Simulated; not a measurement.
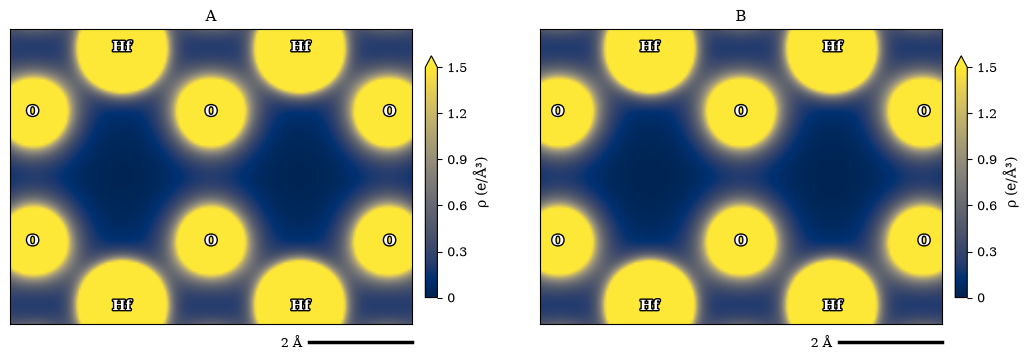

HfO$_{2}$. The valence pseudo-density of two cells that differ in size and shape, on the (11̄0) plane of each (indices in the axes of the calculation cell), at one length scale and on one colour scale: B has 10.7 Å³ an atom and A 10.2.

All numbers below come from DFT PBEsol, scalar-relativistic, plane waves, PAW.

The density is the valence pseudo-density of a PAW calculation; it isn't the true density close to the nuclei.

What changes from the larger cell to the smaller?

From the larger cell to the smaller, the shortest Hf–O contact goes from 2.18 to 2.15 Å, and the density at its midpoint from 0.59 to 0.65 e/Å³; the pressure goes from 0.2 to 15 GPa; the Kohn–Sham gap goes from 3.3 eV to 3.5 eV.

Of two timed runs behind this (PBEsol single point; inputs of 3 atoms), the shorter took 2.2 s of wall time and the longer 2.4 s, on one thread of AMD EPYC 9R45 (Zen 5). The hosts were shared, and the program was a development build.
